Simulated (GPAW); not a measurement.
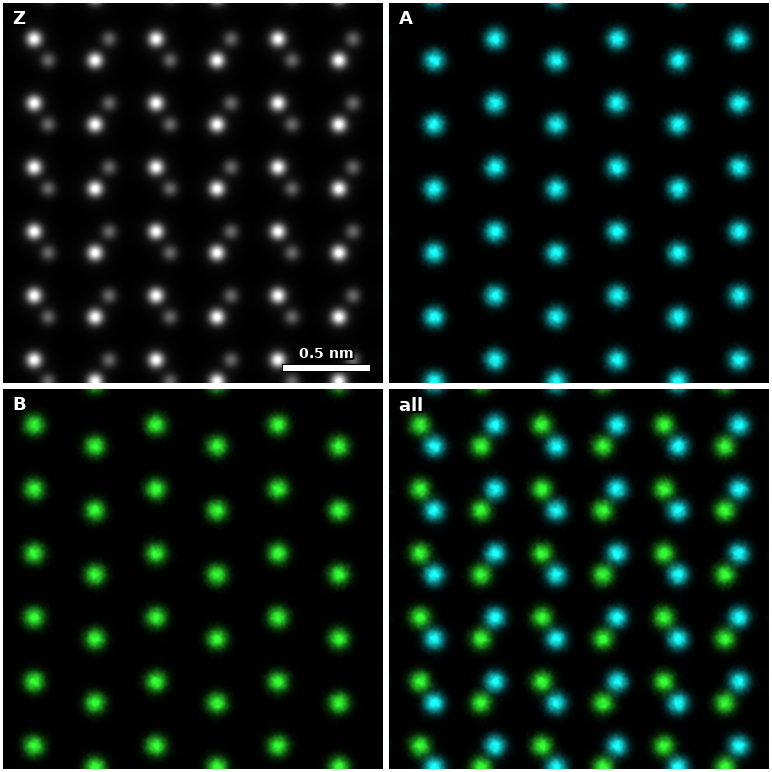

CuI (P6_3mc, No. 186) along [100]. Panel Z: Simulation: incoherent imaging, intensity Z^1.6 per atom, probe width 0.71 Å, thin sample. The probe carries 25 % of its weight in a tail 2.5 times as wide. The other panels are simulated element maps (the number of atoms of one element along the beam, blurred by 0.9 Å, with counting noise; each on its own scale, no channelling); the last overlays them. Atomic positions: an entry of the Crystallography Open Database, as set up for an electronic-structure calculation.

```cif
data_structure
_symmetry_space_group_name_H-M 'P6_3mc'
_symmetry_Int_Tables_number 186
_cell_length_a 4.3100
_cell_length_b 4.3100
_cell_length_c 7.0900
_cell_angle_alpha 90.000
_cell_angle_beta 90.000
_cell_angle_gamma 120.000
_cell_volume 114.06
loop_
_atom_site_label
_atom_site_type_symbol
_atom_site_symmetry_multiplicity
_atom_site_Wyckoff_symbol
_atom_site_fract_x
_atom_site_fract_y
_atom_site_fract_z
_atom_site_occupancy
I1 I 2 b 0.66667 0.33333 0.88500 1
Cu1 Cu 2 b 0.66667 0.33333 0.50000 1
```

Which element does each lettered map show?

A: Cu, B: I. The projected cell (3.73 × 7.09 Å, 90°) holds 4 columns: 2 of I and 2 of Cu. No column is shared by two of the mapped elements.

The PBE single point behind this (4 atoms in its input) needed 60 s of wall time on one thread of Arm Neoverse V2. The host was shared with other jobs.
